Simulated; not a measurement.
A periodic structure is given below.

```
Al Cu
1.0
     4.07784    0.00000    0.00000
     0.00000    5.76694    0.00000
     0.00000    0.00000    4.07784
Al Cu
2 6
Direct
  0.00000 0.50000 0.07357
  0.50000 0.00000 0.57357
  0.50000 0.50000 0.50000
  0.50000 0.75000 0.00000
  0.00000 0.75000 0.50000
  0.00000 0.00000 0.00000
  0.00000 0.25000 0.50000
  0.50000 0.25000 0.00000
```

**What crystal do these data define?**

Formula: AlCu₃. It is body-centred orthorhombic, space group Imm2 (No. 44). One cell contains 2 Al, 6 Cu, 8 atoms in all.

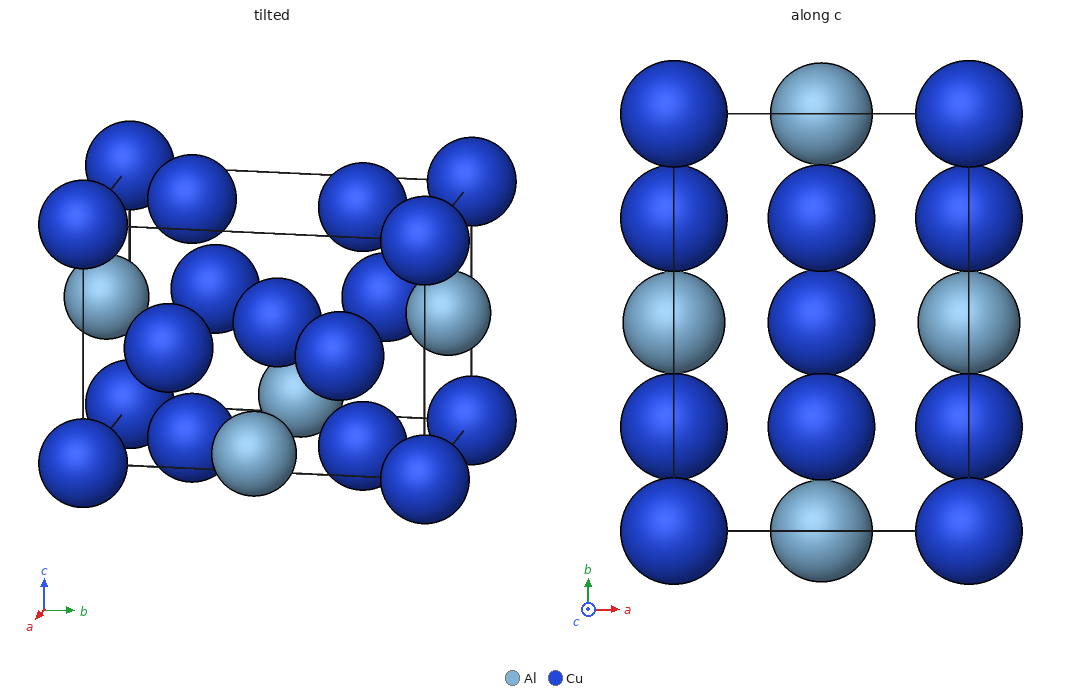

An orthographic spheres-only view of the structure, slightly off an axis and along the c axis. The wireframe shows the conventional unit cell.

The cell started as a structure listed in the Materials Project. The cell was then strained or its atoms displaced on purpose. It went into a calculation with the program.

At this level of theory the run's own cell isn't at rest (force components up to 1.7 eV/Å), so its distances can differ from those at equilibrium, the more so the softer the solid.

Time and hardware: the PBEsol single point behind this (4 atoms in its input) needed 1.8 min (wall time) on one thread of Intel Xeon at 2.5 GHz (Skylake/Cascade Lake), with a peak memory of 0.77 GiB. The host was shared with other jobs. The program was a development build.
